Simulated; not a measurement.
**SiC: density, localisation and related maps**

Input

```
crystal:
  lattice:
    - [3.07535641, 0.0, 0.0]
    - [-1.537678205, 2.718467848, 0.0]
    - [0.0, 0.0, 5.0481087359]
  atoms:
    - { symbol: Si, position: [0.3334038428, 0.6668076856, 0.4991215363] }
    - { symbol: Si, position: [0.6665961572, 0.3331923144, 0.9991215363] }
    - { symbol: C, position: [0.3348616427, 0.6697232855, 0.8758784637] }
    - { symbol: C, position: [0.6651383573, 0.3302767145, 0.3758784637] }
kpoints:
  mp_grid: { grid: [12, 12, 6] }
  band_path:
    path:
      - [0.0, 0.0, 0.0]
      - [0.5, 0.0, 0.0]
      - [0.3333333333, 0.3333333333, 0.0]
      - [0.0, 0.0, 0.5]
      - [0.5, 0.0, 0.5]
      - [0.3333333333, 0.3333333333, 0.5]
      - [0.338542, 0.330729, 0.0]
    npoints: 1
hamiltonian:
  xc: r2scan
scf:
  occupations: { method: fixed }
  n_extra_bands: 5
output:
  forces: true
  stress: true
  eigenvalues: true
  write_density: true
  write_potential: true
  elf: true
  volumetric_format: npy
```

Launched as:

```sh
dft run input.yaml --threads 4 --pin off --max-ram 5529MiB --backend cpu --events-out ev --progress --plain --runs-dir out
```

Below, planes, directions and counts refer to the conventional cell (a = 3.08 Å, b = 5.44 Å, c = 5.05 Å, α = 90.00°, β = 90.00°, γ = 90.00°).

Space group Cmc2₁; a cell that goes back to a database of computed crystals (as listed there, or changed since), not necessarily the ambient phase; started from the database structure prototype, which need not be the ambient phase; changed on purpose from its base cell (uniaxial y strain +2.1%); computed pressure about −4 GPa in this cell.

Theory: DFT, r2SCAN, plane waves, PAW.

In a PAW calculation such maps are meaningful between the atoms, not at the nuclei.

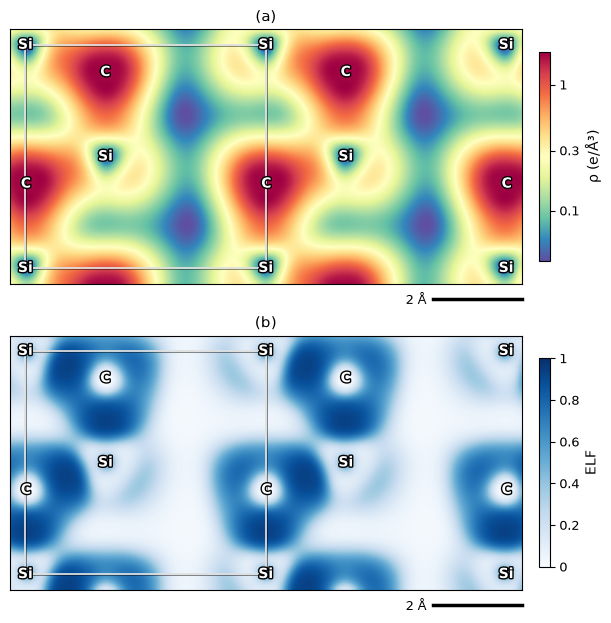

Figure 1. (a) valence electron density; (b) electron localisation function on the (100) plane of the conventional cell.

**What do the fields say about this system?**

- The section cuts through Si and C sites.
- Si–C (1.90 Å): ρ at the midpoint is about 0.88 e/Å³; the ELF peaks at about 0.95 between the atoms (a shared electron pair).
- Between the atoms the lowest density in this plane is 0.04 e/Å³.

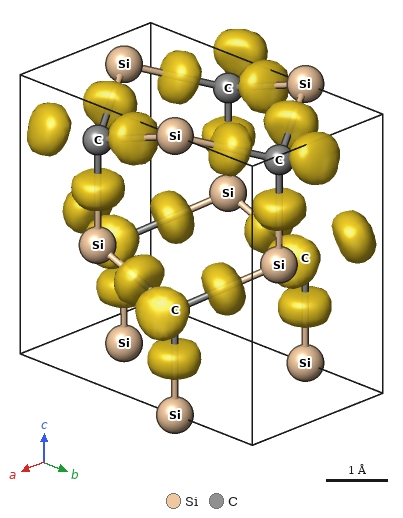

Figure 2. Isosurface of the electron localisation function at 0.85 (yellow), seen at an oblique angle. Only the valence region is drawn (cores and ρ < 0.01 e/Å³ removed). Sticks mark near contacts.

**What do the ELF domains correspond to?**

The surface consists of 16 regions between bonded C–Si atoms (shared pairs), counted in one cell of 8 atoms. Regions shared between cells count once. Along the contacts the grid gives the following. Si–C (1.89 Å): the ELF peaks at about 0.95 between the atoms (localised, covalent bonding).

**Does the calculation give a band gap?**

It is gapped, with a Kohn–Sham gap of 2.7 eV on the k-point mesh (the band edges may lie off the mesh, which would make the gap smaller).

Run time: the r2SCAN single point behind this (4 atoms in its input) took 5.4 s (wall time) on 4 threads of Intel Xeon Platinum 8259CL (Skylake/Cascade Lake), with a peak memory of 0.61 GiB. The host was shared, so the time is rough. The program was a development build.
